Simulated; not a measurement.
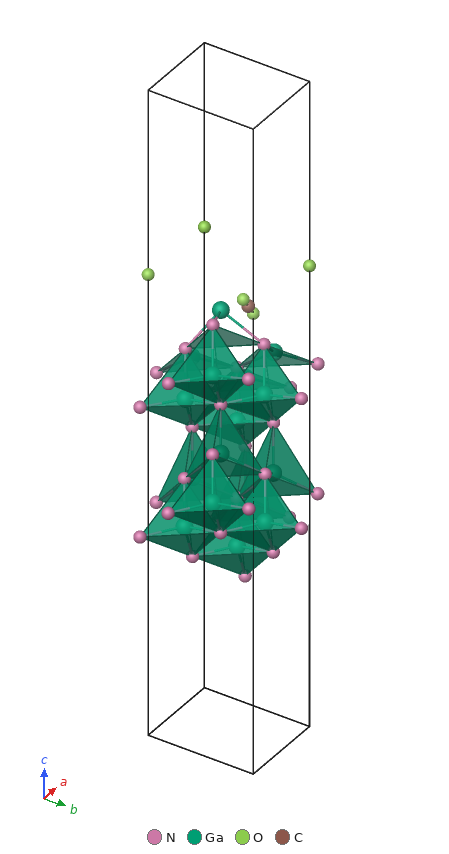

A polyhedral rendering, viewed from a general direction. The simulation cell is drawn as a box. Some atoms of the next cells are drawn as well.

- Composition: Ga16CN16O2.
- In the cell are 16 Ga, 1 C, 16 N, 2 O, which makes 1 formula unit.
- Every O atom has one C as neighbours. C bonds to two O in a linear arrangement.

The initial geometry was a structure as deposited in the Crystallography Open Database, from which, or from its relaxed cell, a slab was cut and an adsorbate added. The atoms were relaxed in a fixed cell with DFT PBE+D3(BJ), scalar-relativistic, plane waves, PAW, but for 16 held in place.

Some atoms were held in place while the others relaxed, and force components of up to 2.5 eV/Å remain on the held ones.

Timing: the PBE+D3(BJ) relaxation behind this (35 atoms in its input) needed 11 min of wall time on 4 threads of Arm Neoverse V2, with a peak memory of 3.6 GiB. The host was shared with other jobs. The program was a development build.
